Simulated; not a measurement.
# Calculations on AgSbSe₂

### A change

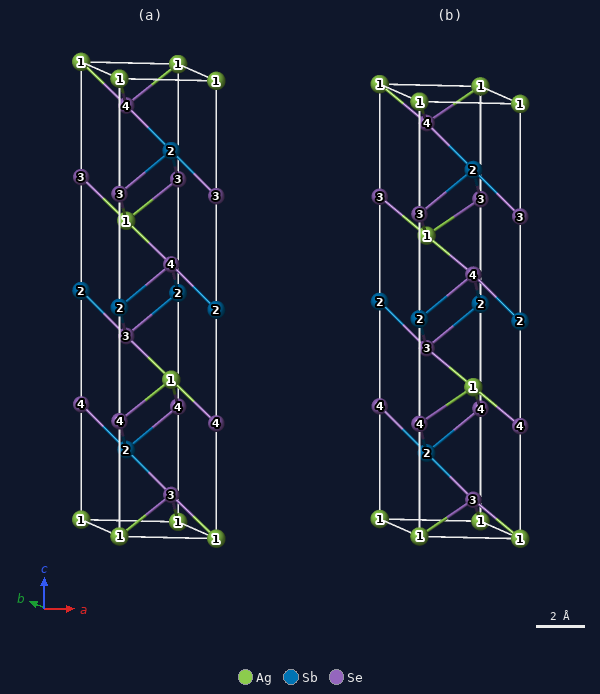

Left: a symmetric starting cell of AgSbSe2. Right: the same structure after one change, at the same scale. A ball-and-stick model of the conventional cell (3 times the calculation's cell), seen slightly off an axis. Lengths and directions refer to the drawn axes.

All numbers below come from DFT PBE, scalar-relativistic, plane waves, PAW. (plane-wave cutoff 420 eV; k-point mesh 12 × 12 × 12; occupations gaussian; smearing width 0.1 eV; no spin polarisation)

**Which change leads from the left to the right?**

The cell is strained by −5.0 % along c and +4.0 % across it (volume +2.7 %) and the Se atoms are displaced by 0.13 Å relative to the cell: Se3 0.13 Å along −c. No relaxation follows. The starting cell wasn't computed here and needn't be at equilibrium, so the pressure needn't be due to the change alone.

**How do the computed properties respond?**

Among the bonded contacts that change: Sb–Se 2.897 → 3.004 Å, Ag–Se 2.858 → 2.826 Å. The space group stays R-3m (No. 166). The pressure is −1.7 GPa (not all of it need come from the change, since the unchanged cell can be under pressure at this level too). The principal stresses (compression positive) are −0.5 GPa along c and −2.3 GPa across it. The largest forces, 0.65 eV/Å, act on Se3 and Se4; on Se4 it points along −c. The forces point straight back along the displacements (cosine −1.00).

### Distortion

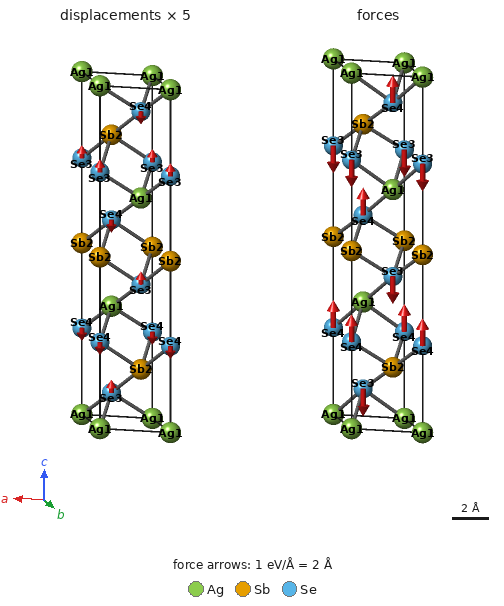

Left: a symmetric starting cell of AgSbSe2, with red arrows for the displacements applied to it (without the part that the change of the cell carries along). Right: the displaced structure with the computed forces. Besides, the cell is strained by +3.7 % along c and +0.7 % across it (volume +5.2 %). Style: ball-and-stick. Shown: the conventional cell (3 times the calculation's cell), from a free direction. Lengths and directions refer to the drawn axes.

The calculation used DFT PBE, scalar-relativistic, plane waves, PAW. (plane-wave cutoff 420 eV; k-point mesh 12 × 12 × 12; occupations gaussian; smearing width 0.1 eV; no spin polarisation)

Describe the distortion and the response.

The Se atoms are displaced by 0.15 Å relative to the cell: Se4 0.15 Å along −c. No relaxation follows. The starting cell wasn't computed here and needn't be at equilibrium, so the pressure needn't be due to the change alone. Near-neighbour distances before and after: Ag–Se 2.858 → 2.991 Å, Sb–Se 2.897 → 2.863 Å. The space group stays R-3m (No. 166). The pressure is 0.0 GPa (not all of it need come from the change, since the unchanged cell can be under pressure at this level too). The largest forces, 0.79 eV/Å, act on Se3 and Se4; on Se3 it points along −c. The forces point straight back along the displacements (cosine −1.00).

### Distortion

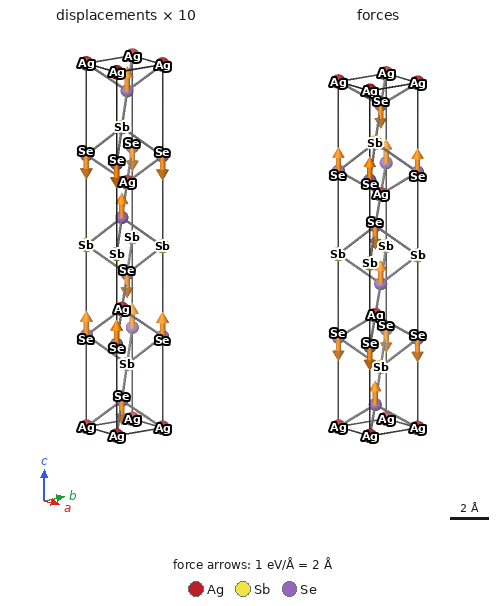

Left: a symmetric starting cell of AgSbSe2, with orange arrows for the displacements applied to it (without the part that the change of the cell carries along). Right: the displaced structure with the computed forces. Besides, the cell is strained by −5.0 % along c and +4.0 % across it (volume +2.7 %). A ball-and-stick model of the conventional cell (3 times the calculation's cell), seen slightly off an axis. Lengths and directions refer to the drawn axes.

The calculation used an electronic-structure code, DFT PBE, scalar-relativistic, plane waves, PAW. Set-up: plane-wave cutoff 420 eV; k-point mesh 12 × 12 × 12; occupations gaussian; smearing width 0.1 eV; no spin polarisation.

**Describe the distortion and the response.**

The Se atoms are displaced by 0.13 Å relative to the cell. No relaxation follows. The starting cell wasn't computed here and needn't be at equilibrium, so the pressure needn't be due to the change alone. Near-neighbour distances before and after: Sb–Se 2.897 → 3.004 Å, Ag–Se 2.858 → 2.826 Å. The space group stays R-3m (No. 166). The pressure is −1.7 GPa (not all of it need come from the change, since the unchanged cell can be under pressure at this level too). The principal stresses (compression positive) are −0.5 GPa along c and −2.3 GPa across it. The largest forces, 0.65 eV/Å, act on 2 Se atoms of the calculation's cell. The forces point straight back along the displacements (cosine −1.00).

Time and hardware: of two timed runs behind this (PBE single point; inputs of 4 atoms), the shorter took 82 s of wall time and the longer 92 s, on one thread (processor not recorded). The program was a development build.
